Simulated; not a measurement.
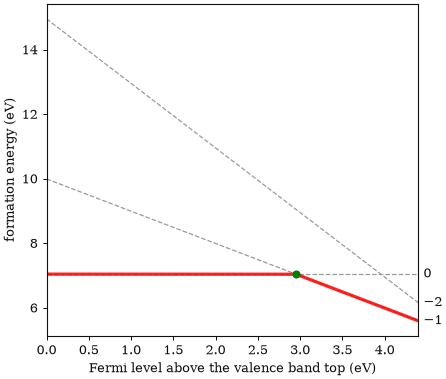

Method: charge states of a point defect in a periodic supercell, each relaxed, energies over the elements' standard states with the Fermi level at the host's valence band top, point-charge and potential alignment terms added, no band filling term, levels over that top; plane waves with PAW datasets; energies extrapolated to zero smearing. Level: PBE, allowed.

| setting | value |
| --- | --- |
| host atoms in supercell | 48 |
| wave cutoff | 420 eV |
| k mesh | 2×2×2 |
| occupations | Gaussian |
| smearing width | 0.01 eV |
| k shift | (0, 0, 0) (mesh steps) |
| start displacement | 0 Å |
| defect kind | substitution |
| removed element | N |
| added element | B |
| defect place | (0.3333, 0.6667, 0.75) (fraction of the host cell vector) |
| host gap | 4.399 eV |
| static dielectric xx yy zz | (5.47, 5.47, 2.14) |

Cell as given: a = 2.512 Å, b = 2.512 Å, c = 8.343 Å, α = 90.00°, β = 90.00°, γ = 120.00°; 4 atoms.

Formation energy of each charge state against the Fermi level for substitution (removed N, added B) in BN. The thick line follows the lowest charge state; the axis spans the host's computed gap.

The stable charge changes at 2.95 eV (0/−1) above the valence band top. Of the charges run, the lowest is 0 at the valence band top, 0 at mid-gap and −1 at the conduction band bottom, 4.40 eV higher. With the Fermi level at mid-gap the formation energy is 7.0 eV against the elements' standard states.

Caveats: a crossing between the sampled k points may be missed; charged cell in a neutralising background; coarse k mesh; fractional moment from partly filled bands; narrow smearing for a metal; potential alignment in doubt; small supercell; symmetry that the supercell leaves at the site kept.

Wall time of the runs with 48 atoms in the input: PBE single point, 2.5 s on 4 threads of Intel Xeon 6975P-C (Granite Rapids); PBE relaxation (3 runs), 31 to 71 s each on 4 threads of Arm Neoverse V2. Launch command: `dft run input.yaml --threads 4 --pin off --max-ram 6144MiB --backend cpu --events-out ev --progress --plain --runs-dir out`. This isn't a like-for-like benchmark. The machines were shared, so the times are rough. The program was a development build.
